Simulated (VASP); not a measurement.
# Geometry relaxation of Ge (part 2 of 2)

Ge (4 atoms in the cell); Kohn-Sham DFT of a periodic cell, r2SCAN, VASP PAW PBE potentials, recommended, no spin polarisation (VASP 6.6.1); cutoff 600 eV, 12×12×5 k-mesh, Gaussian smearing of 0.03 eV. The structure derives from a Materials Project entry.

Geometry of the input (Å; fractional positions):
```
3.9976  0.0000  0.0000
-1.9988  3.4620  0.0000
0.0000  0.0000  6.5994
Ge 0.6667  0.3333  0.0629
Ge 0.3333  0.6667  0.5629
Ge 0.6667  0.3333  0.4371
Ge 0.3333  0.6667  0.9371
```

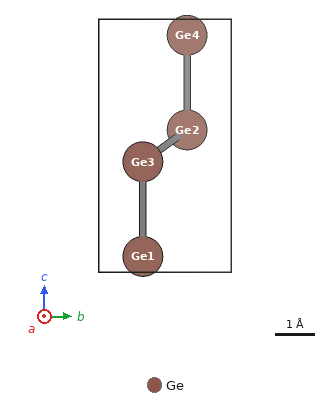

**Figure 1.** The geometry at step 1 of the log (ball-and-stick view of the cell of the calculation, along the a axis; atoms are numbered from 1 in the order of the input).

## Parts of OUTCAR, continued
```
  FORCE on cell =-STRESS in cart. coord.  units (eV):
  Direction    XX          YY          ZZ          XY          YZ          ZX
  --------------------------------------------------------------------------------------
  -------------------------------------------------------------------------------------
  Total       -0.0237507     -0.0237507      0.0424379      0.0000000     -0.0000000      0.0000000
  in kB       -0.4166374     -0.4166374      0.7444487      0.0000000     -0.0000000      0.0000000
  external PRESSURE =      -0.0296087 kB  Pullay stress =       0.0000000 kB

 VOLUME and BASIS-vectors are now :
 -----------------------------------------------------------------------------
  energy-cutoff  :      600.00
  volume of cell :       91.33
      direct lattice vectors                 reciprocal lattice vectors
     3.997585843  0.000000000  0.000000000     0.250150976  0.144424733  0.000000000
    -1.998792922  3.462010894  0.000000000     0.000000000  0.288849467  0.000000000
     0.000000000  0.000000000  6.599377950     0.000000000  0.000000000  0.151529433

 POSITION                                       TOTAL-FORCE (eV/Angst)
 -----------------------------------------------------------------------------------
      1.99879      1.15400      0.41511        -0.000000      0.000000      0.001970
     -0.00000      2.30801      3.71480        -0.000000      0.000000      0.001970
      1.99879      1.15400      2.88458        -0.000000      0.000000     -0.001970
     -0.00000      2.30801      6.18427         0.000000     -0.000000     -0.001970
 -----------------------------------------------------------------------------------
    total drift:                               -0.000013      0.000008     -0.000003

  FREE ENERGIE OF THE ION-ELECTRON SYSTEM (eV)
  ---------------------------------------------------
  free  energy   TOTEN  =       -55.4212392525 eV

  energy  without entropy=      -55.4212189640  energy(sigma->0) =      -55.42122911

--------------------------------------- Ionic step        2  -------------------------------------------

 number of electron      55.9999987 magnetization

 Free energy of the ion-electron system (eV)
  ---------------------------------------------------
  ext. energy  EPLUGINS =         0.00000000
  ---------------------------------------------------
  free energy    TOTEN  =       -55.42125336 eV

  energy without entropy =      -55.42123856  energy(sigma->0) =      -55.42124596

 E-fermi :   4.9360     XC(G=0): -10.7700     alpha+bet :-10.3275

 val. band max:        4.8959950760   @ k =   0.0000   0.0000   0.0000
 cond. band min:       4.9692268371   @ k =   0.0000   0.0000   0.0000
 fundamental gap:      0.0732317611
 Fermi energy:         4.9360325334

 k-point     1 :       0.0000    0.0000    0.0000
  band No.  band energies     occupation
      1     -20.8018      2.00000
      2     -20.8018      2.00000
      3     -20.7620      2.00000
      4     -20.7618      2.00000
      5     -20.7618      2.00000
      6     -20.7491      2.00000
      7     -20.7339      2.00000
      8     -20.7339      2.00000
      9     -20.6790      2.00000
     10     -20.6790      2.00000
     11     -20.5472      2.00000
     12     -20.5472      2.00000
     13     -20.5392      2.00000
     14     -20.5235      2.00000
     15     -20.5177      2.00000
     16     -20.5177      2.00000
     17     -20.4932      2.00000
     18     -20.4932      2.00000
     19     -20.4670      2.00000
     20     -20.4670      2.00000
     21      -8.5302      2.00000
     22      -6.3948      2.00000
     23      -3.1031      2.00000
     24       3.2185      2.00000
     25       3.2186      2.00000
     26       4.6036      2.00000
     27       4.8959      1.94148
     28       4.8960      1.94089
     29       4.9692      0.11763
     30       5.1354      0.00000
     31       7.1972      0.00000
     32       7.1972      0.00000
     33       7.6943      0.00000

 k-point     2 :       0.0833    0.0000    0.0000
  band No.  band energies     occupation
      1     -20.8068      2.00000
      2     -20.8034      2.00000
      3     -20.7669      2.00000
      4     -20.7644      2.00000
      5     -20.7618      2.00000
      6     -20.7428      2.00000
      7     -20.7299      2.00000
      8     -20.7259      2.00000
      9     -20.6752      2.00000
     10     -20.6736      2.00000
     11     -20.5547      2.00000
     12     -20.5546      2.00000
     13     -20.5469      2.00000
     14     -20.5260      2.00000
     15     -20.5149      2.00000
     16     -20.5115      2.00000
     17     -20.4982      2.00000
     18     -20.4928      2.00000
     19     -20.4639      2.00000
     20     -20.4608      2.00000
     21      -8.4511      2.00000
     22      -6.3125      2.00000
     23      -3.0902      2.00000
     24       2.3928      2.00000
     25       3.0433      2.00000
     26       3.5929      2.00000
     27       4.4568      2.00000
     28       4.7250      2.00000
     29       5.6914      0.00000
     30       6.0685      0.00000
     31       7.2231      0.00000
     32       7.4421      0.00000
     33       7.9929      0.00000

 k-point     3 :       0.1667    0.0000    0.0000
  band No.  band energies     occupation
      1     -20.8152      2.00000
      2     -20.8066      2.00000
      3     -20.7760      2.00000
      4     -20.7702      2.00000
      5     -20.7609      2.00000
      6     -20.7331      2.00000
      7     -20.7200      2.00000
      8     -20.7056      2.00000
      9     -20.6654      2.00000
     10     -20.6600      2.00000
     11     -20.5706      2.00000
     12     -20.5692      2.00000
     13     -20.5672      2.00000
     14     -20.5309      2.00000
     15     -20.5125      2.00000
     16     -20.5089      2.00000
     17     -20.5010      2.00000
     18     -20.4879      2.00000
     19     -20.4585      2.00000
     20     -20.4509      2.00000
     21      -8.2162      2.00000
     22      -6.0673      2.00000
     23      -3.0917      2.00000
     24       1.1993      2.00000
     25       2.1062      2.00000
     26       2.6455      2.00000
     27       4.0318      2.00000
     28       4.3325      2.00000
     29       6.1043      0.00000
     30       6.5933      0.00000
     31       7.9429      0.00000
     32       7.9864      0.00000
     33       8.2914      0.00000

 k-point     4 :       0.2500    0.0000    0.0000
  band No.  band energies     occupation
      1     -20.8208      2.00000
      2     -20.8093      2.00000
      3     -20.7856      2.00000
      4     -20.7760      2.00000
      5     -20.7571      2.00000
      6     -20.7255      2.00000
      7     -20.7077      2.00000
      8     -20.6792      2.00000
      9     -20.6534      2.00000
     10     -20.6427      2.00000
     11     -20.5938      2.00000
     12     -20.5884      2.00000
     13     -20.5846      2.00000
     14     -20.5341      2.00000
     15     -20.5213      2.00000
     16     -20.5149      2.00000
     17     -20.4914      2.00000
     18     -20.4800      2.00000
     19     -20.4541      2.00000
     20     -20.4442      2.00000
     21      -7.8340      2.00000
     22      -5.6660      2.00000
     23      -3.2430      2.00000
     24       0.2899      2.00000
     25       0.6771      2.00000
     26       2.2162      2.00000
     27       3.4119      2.00000
     28       3.9047      2.00000
     29       5.9614      0.00000
     30       6.8342      0.00000
     31       8.2798      0.00000
     32       8.4698      0.00000
     33       8.8497      0.00000

 k-point     5 :       0.3333    0.0000    0.0000
  band No.  band energies     occupation
      1     -20.8220      2.00000
      2     -20.8108      2.00000
      3     -20.7948      2.00000
      4     -20.7803      2.00000
      5     -20.7497      2.00000
      6     -20.7205      2.00000
      7     -20.6962      2.00000
      8     -20.6521      2.00000
      9     -20.6429      2.00000
     10     -20.6256      2.00000
     11     -20.6208      2.00000
     12     -20.6041      2.00000
     13     -20.5982      2.00000
     14     -20.5349      2.00000
     15     -20.5333      2.00000
     16     -20.5222      2.00000
     17     -20.4841      2.00000
     18     -20.4715      2.00000
     19     -20.4514      2.00000
     20     -20.4422      2.00000
     21      -7.3278      2.00000
     22      -5.1280      2.00000
     23      -3.7011      2.00000
     24      -0.6207      2.00000
     25      -0.1010      2.00000
     26       1.8638      2.00000
     27       2.7302      2.00000
     28       3.5518      2.00000
     29       5.7540      0.00000
     30       6.8471      0.00000
     31       8.5101      0.00000
     32       8.6911      0.00000
     33       8.8582      0.00000

 [... the levels of 18 k-points are left out ...]

 k-point    24 :       0.3333    0.0000    0.2000
  band No.  band energies     occupation
      1     -20.8170      2.00000
      2     -20.8084      2.00000
      3     -20.7909      2.00000
      4     -20.7840      2.00000
      5     -20.7541      2.00000
      6     -20.7219      2.00000
      7     -20.6909      2.00000
      8     -20.6706      2.00000
      9     -20.6578      2.00000
     10     -20.6383      2.00000
     11     -20.6034      2.00000
     12     -20.5861      2.00000
     13     -20.5848      2.00000
     14     -20.5387      2.00000
     15     -20.5385      2.00000
     16     -20.5143      2.00000
     17     -20.4798      2.00000
     18     -20.4763      2.00000
     19     -20.4539      2.00000
     20     -20.4479      2.00000
     21      -7.2056      2.00000
     22      -5.5779      2.00000
     23      -3.2469      2.00000
     24      -0.9845      2.00000
     25       0.2587      2.00000
     26       1.9800      2.00000
     27       2.9487      2.00000
     28       3.3139      2.00000
     29       5.5177      0.00000
     30       6.4548      0.00000
     31       7.8247      0.00000
     32       9.1383      0.00000
     33       9.9134      0.00000

 [... further k-points ...]

------------------------ aborting loop because EDIFF is reached ----------------------------------------

  FORCE on cell =-STRESS in cart. coord.  units (eV):
  Direction    XX          YY          ZZ          XY          YZ          ZX
  --------------------------------------------------------------------------------------
  -------------------------------------------------------------------------------------
  Total        0.0209679      0.0209679      0.0063601     -0.0000000     -0.0000000      0.0000000
  in kB        0.3678425      0.3678425      0.1115756     -0.0000000     -0.0000000      0.0000000
  external PRESSURE =       0.2824202 kB  Pullay stress =       0.0000000 kB

 VOLUME and BASIS-vectors are now :
 -----------------------------------------------------------------------------
  energy-cutoff  :      600.00
  volume of cell :       91.33
      direct lattice vectors                 reciprocal lattice vectors
     3.996440736  0.000000000  0.000000000     0.250222652  0.144466116  0.000000000
    -1.998220368  3.461019203  0.000000000    -0.000000000  0.288932231  0.000000000
     0.000000000 -0.000000000  6.602755701     0.000000000 -0.000000000  0.151451916

 POSITION                                       TOTAL-FORCE (eV/Angst)
 -----------------------------------------------------------------------------------
      1.99822      1.15367      0.41542         0.000000     -0.000000      0.007132
     -0.00000      2.30735      3.71679        -0.000000     -0.000000      0.007132
      1.99822      1.15367      2.88596         0.000000      0.000000     -0.007132
     -0.00000      2.30735      6.18734        -0.000000      0.000000     -0.007132
 -----------------------------------------------------------------------------------
    total drift:                               -0.000013      0.000008     -0.000003

  FREE ENERGIE OF THE ION-ELECTRON SYSTEM (eV)
  ---------------------------------------------------
  free  energy   TOTEN  =       -55.4212533620 eV

  energy  without entropy=      -55.4212385643  energy(sigma->0) =      -55.42124596

 reached required accuracy - stopping structural energy minimisation
```

## CONTCAR
```
Ge
   1.00000000000000
     3.9964407364272088    0.0000000000000165    0.0000000000000000
    -1.9982203682635755    3.4610192025312543    0.0000000000000000
     0.0000000000000000   -0.0000000000000000    6.6027557007550532
  Ge
     4
Direct
     0.6666666699999979    0.3333333300000021    0.0629156517508265
     0.3333333300000021    0.6666666699999979    0.5629156517508265
     0.6666666699999979    0.3333333300000021    0.4370843482491735
     0.3333333300000021    0.6666666699999979    0.9370843482491735

  0.00000000E+00  0.00000000E+00  0.00000000E+00
  0.00000000E+00  0.00000000E+00  0.00000000E+00
  0.00000000E+00  0.00000000E+00  0.00000000E+00
  0.00000000E+00  0.00000000E+00  0.00000000E+00
```

## Trajectory as extended XYZ (Å, eV, eV/Å), 2 frames, from step=0 to step=1
```
4
Lattice="3.9976 0.0000 0.0000 -1.9988 3.4620 0.0000 0.0000 0.0000 6.5994" Properties=species:S:1:pos:R:3:forces:R:3 step=0 energy=-55.42124
Ge    1.9988    1.1540    0.4151    0.0000   0.0000   0.0020
Ge    0.0000    2.3080    3.7148    0.0000   0.0000   0.0020
Ge    1.9988    1.1540    2.8846    0.0000   0.0000  -0.0020
Ge    0.0000    2.3080    6.1843    0.0000   0.0000  -0.0020
4
Lattice="3.9964 0.0000 0.0000 -1.9982 3.4610 0.0000 0.0000 -0.0000 6.6028" Properties=species:S:1:pos:R:3:forces:R:3 step=1 energy=-55.42125
Ge    1.9982    1.1537    0.4154    0.0000   0.0000   0.0071
Ge    0.0000    2.3073    3.7168    0.0000   0.0000   0.0071
Ge    1.9982    1.1537    2.8860    0.0000   0.0000  -0.0071
Ge    0.0000    2.3073    6.1873    0.0000   0.0000  -0.0071
```

## Summary

- outcome: converged
- space group (tolerance 0.01 Å): P6₃/mmc (194)
- electrons treated: 56
- free energy: −55.4213 eV
- Fermi energy: 4.936 eV
- gap on the k-point mesh: 0.07 eV
- pressure: 0.03 GPa
- final volume: 91.33 Å³
- largest force (length of the vector) at the end: 0.007 eV/Å
- final cell: a = 3.996 Å, b = 3.996 Å, c = 6.603 Å, α = 90.00°, β = 90.00°, γ = 120.00°
- hardware: 1 thread of AMD EPYC (Zen 3), 64 GiB of memory available, shared host
- wall time: 25 min
- peak memory: 0.31 GiB
